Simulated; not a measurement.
A series of calculations on SnO

## 1. Scan

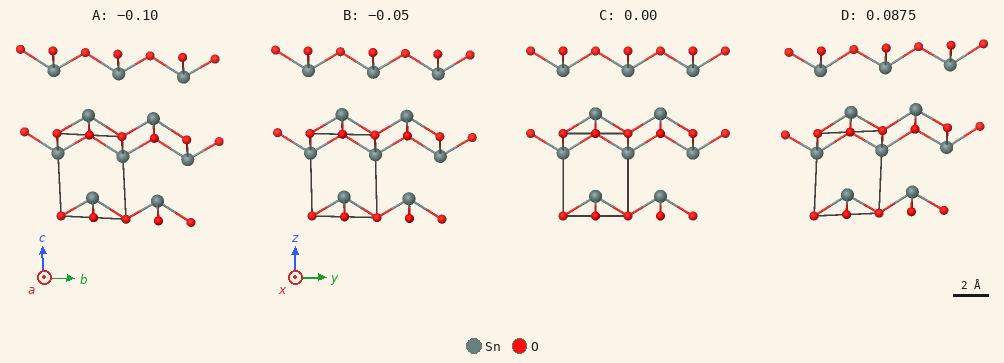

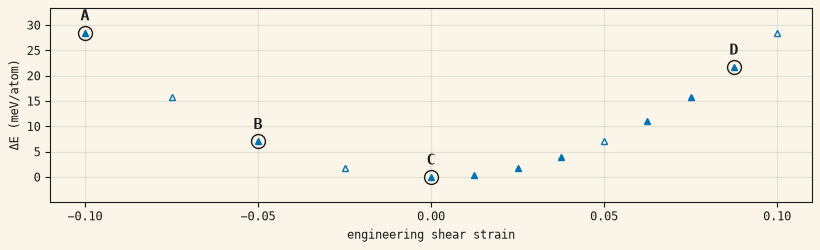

Energy scan for crystalline SnO (P4/nmm), in which the cell is strained in shear in the yz plane, with the atoms kept at their fractional coordinates. x, y and z are the Cartesian axes of the input. The lettered frames are marked on the plot. Hollow markers are points alike by symmetry, not computed again. Style: ball-and-stick. Shown: the cell of the calculation, repeated 2 × 2 × 2 with one cell outlined, along the a axis.

These are results of DFT PBEsol+D3(BJ), scalar-relativistic, plane waves, PAW, not measurements. Settings: plane-wave cutoff 420 eV; k-point mesh 12 × 12 × 10; occupations gaussian; smearing width 0.15 eV; no spin polarisation. Energies (free energies at the smearing named) are counted from the cell as listed in its source, which wasn't relaxed.

Question: Describe the profile.

Answer: Of the computed points the lowest is at the strain 0.00, 0.0 meV/atom. At the ends of the scan the energy is 28.5 meV/atom (−0.10) and 28.5 meV/atom (0.10). The unrelaxed reference is under a pressure of −2.1 GPa. The distortion takes the space group from P4/nmm to P2_1/m. At the strain −0.10 the cell of the drawing goes b 3.802 → 3.807 Å, c 4.836 → 4.842 Å, α 90.0° → 95.7°.

## 2. Scan

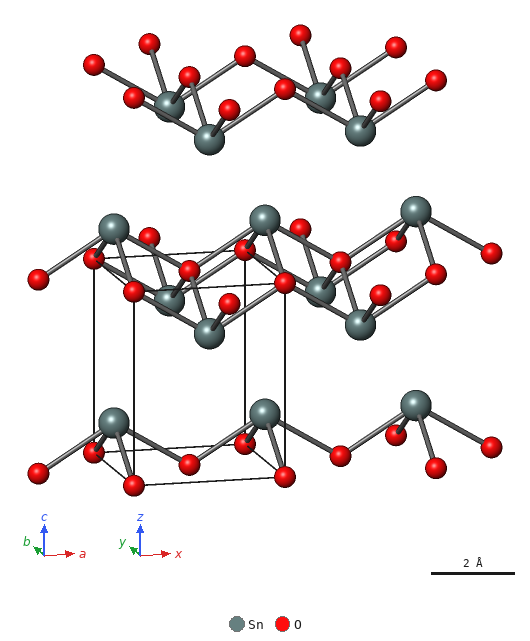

Energy scan for crystalline SnO (P4/nmm), in which the cell is strained equally along x and y and separately along z, with the atoms kept at their fractional coordinates. x, y and z are the Cartesian axes of the input. The picture shows the reference cell. The picture is a ball-and-stick view of the cell of the calculation, repeated 2 × 1 × 2 with one cell outlined, seen slightly off an axis.

The calculation used an electronic-structure code, DFT PBEsol+D3(BJ), scalar-relativistic, plane waves, PAW. (plane-wave cutoff 420 eV; k-point mesh 12 × 12 × 10; occupations gaussian; smearing width 0.15 eV; no spin polarisation). Energies (free energies at the smearing named) are counted from the cell as listed in its source, which wasn't relaxed.

The input:
```yaml
crystal:
  lattice:
    - [3.802, 0.0, 0.0]
    - [0.0, 3.802, 0.0]
    - [0.0, 0.0, 4.836]
  atoms:
    - { symbol: Sn, position: [0.0, 0.5, 0.2385] }
    - { symbol: Sn, position: [0.5, 0.0, 0.7615] }
    - { symbol: O, position: [0.0, 0.0, 0.0] }
    - { symbol: O, position: [0.5, 0.5, 0.0] }
basis:
  ecutwfc: 420
kpoints:
  mp_grid: { grid: [12, 12, 10] }
hamiltonian:
  xc: pbesol
  dispersion: d3bj
scf:
  occupations: { method: gaussian, width: 0.15 }
output:
  forces: true
  stress: true
  eigenvalues: true
  write_density: true
  write_potential: true
  elf: true
  volumetric_format: npy
```

Run as
```bash
dft run input.yaml --threads 1 --pin off --max-ram 2560MiB --backend cpu --events-out ev --progress --plain --runs-dir out
```

Question: What energies does the calculation give on a grid with rows −0.050, −0.025, 0.000, 0.025, 0.050 and columns −0.050, −0.025, 0.000, 0.025, 0.050 (strain along x and y; strain along z)?

Answer: Rows: strain along x and y; columns: strain along z; values in meV/atom.

|  | −0.050 | −0.025 | 0.000 | 0.025 | 0.050 |
| --- | --- | --- | --- | --- | --- |
| −0.050 | 100.8 | 71.8 | 53.1 | 44.3 | 44.6 |
| −0.025 | 29.7 | 13.8 | 6.8 | 8.3 | 18.1 |
| 0.000 | 2.4 | −2.7 | 0.0 | 10.3 | 27.7 |
| 0.025 | 11.5 | 15.3 | 26.0 | 43.4 | 67.1 |
| 0.050 | 50.3 | 61.5 | 78.8 | 102.0 | 130.8 |

In pairs of (strain along x and y; strain along z): the lowest computed point lies at (0.000, −0.025) (−2.7 meV/atom), the highest at (0.050, 0.050) (130.8 meV/atom). The valley is tilted: raising the in-plane strain is made harder by raising the strain along z. Over the ranges scanned the energy rises more along the first axis, the in-plane strain. The pressure runs from −11.7 GPa at (0.050, 0.050) to 17.6 GPa at (−0.050, −0.050).

As a map, interpolated between the computed points (dots):

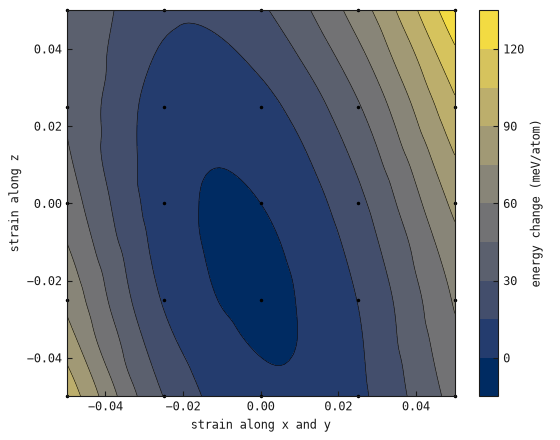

## 3. Energy map

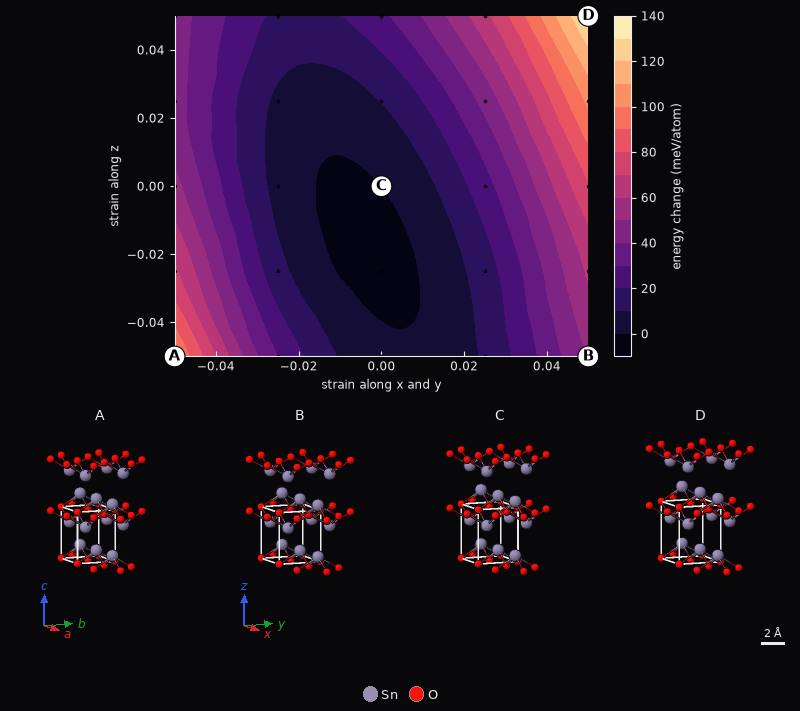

Energy scan for crystalline SnO (P4/nmm), in which the cell is strained equally along x and y and separately along z, with the atoms kept at their fractional coordinates. x, y and z are the Cartesian axes of the input. The map is interpolated between the computed points (dots). The lettered frames are marked on it. The picture is a ball-and-stick view of the cell of the calculation, repeated 2 × 1 × 2 with one cell outlined, seen slightly off an axis.

These are results of DFT PBEsol+D3(BJ), scalar-relativistic, plane waves, PAW, not measurements. Settings: plane-wave cutoff 420 eV; k-point mesh 12 × 12 × 10; occupations gaussian; smearing width 0.15 eV; no spin polarisation. Energies (free energies at the smearing named) are counted from the cell as listed in its source, which wasn't relaxed.

Where is the lowest point of the map, and what else does it tell?

Answer. In pairs of (strain along x and y; strain along z): the lowest computed point lies at (0.000, −0.025) (−2.7 meV/atom), the highest at (0.050, 0.050) (130.8 meV/atom). The valley is tilted: raising the in-plane strain is made harder by raising the strain along z. Over the ranges scanned the energy rises more along the first axis, the in-plane strain. The pressure runs from −11.7 GPa at (0.050, 0.050) to 17.6 GPa at (−0.050, −0.050). The frames lie at A (−0.050, −0.050): 100.8 meV/atom, B (0.050, −0.050): 50.3 meV/atom, C (0.000, 0.000): 0.0 meV/atom, D (0.050, 0.050): 130.8 meV/atom.

Run times: 32 of the runs behind this (PBEsol+D3(BJ) single point; inputs of 4 atoms) took 6.1 to 18 s of wall time each (median 7.4 s), on one thread of Intel Xeon 6975P-C (Granite Rapids). The hosts were shared with other jobs. The program was a development build.
